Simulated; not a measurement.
Input structure:

```cif
data_structure
_symmetry_space_group_name_H-M 'P 1'
_symmetry_Int_Tables_number 1
_cell_length_a 3.8640
_cell_length_b 3.8640
_cell_length_c 3.8640
_cell_angle_alpha 90.000
_cell_angle_beta 90.000
_cell_angle_gamma 90.000
_cell_volume 57.69
loop_
_atom_site_label
_atom_site_type_symbol
_atom_site_fract_x
_atom_site_fract_y
_atom_site_fract_z
_atom_site_occupancy
Fe1 Fe 0.00000 0.00000 0.00000 1
Pt1 Pt 0.00000 0.50000 0.50000 1
Pt2 Pt 0.50000 0.00000 0.50000 1
Pt3 Pt 0.50000 0.50000 0.00000 1
```

> What does this file describe?

The material is FePt3. The atoms follow space group Pm-3m (No. 221); the Bravais lattice is primitive cubic. In terms of structure types, this is Cu₃Au (L1₂) type. Cell content 1 Fe, 3 Pt; Z = 1. Around each Fe lie twelve Pt in a cuboctahedral arrangement at 2.73 Å. Pt sits among eight Pt and four Fe in a cuboctahedral arrangement (2.73 Å to Pt, 2.73 Å to Fe). The bonds build a three-dimensional framework.

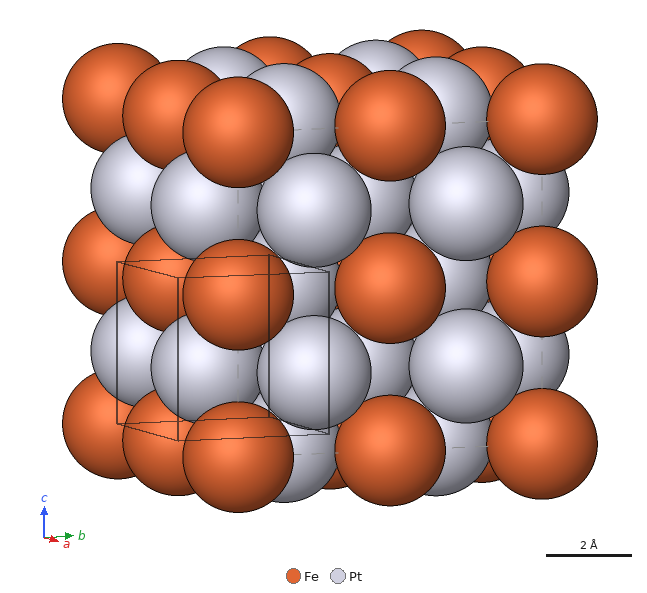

Drawn in the space-filling manner and seen slightly off an axis. The solid frame is a single conventional unit cell within a 2×2×2 block.

Starting structure: a structure as deposited in the Crystallography Open Database. Earlier steps of the study may have refined or changed the cell and positions. A calculation with the program used it as input.

Timing: the PBEsol single point with spin-orbit coupling behind this (4 atoms in its input) needed 2.3 min of wall time on 4 threads of Intel Xeon at 2.5 GHz (Skylake/Cascade Lake), with a peak memory of 1.7 GiB. The command was `dft run input.yaml --threads 4 --pin off --max-ram 9216MiB --backend cpu --events-out ev --progress --plain --runs-dir out`. The host was shared, and the program was a development build.
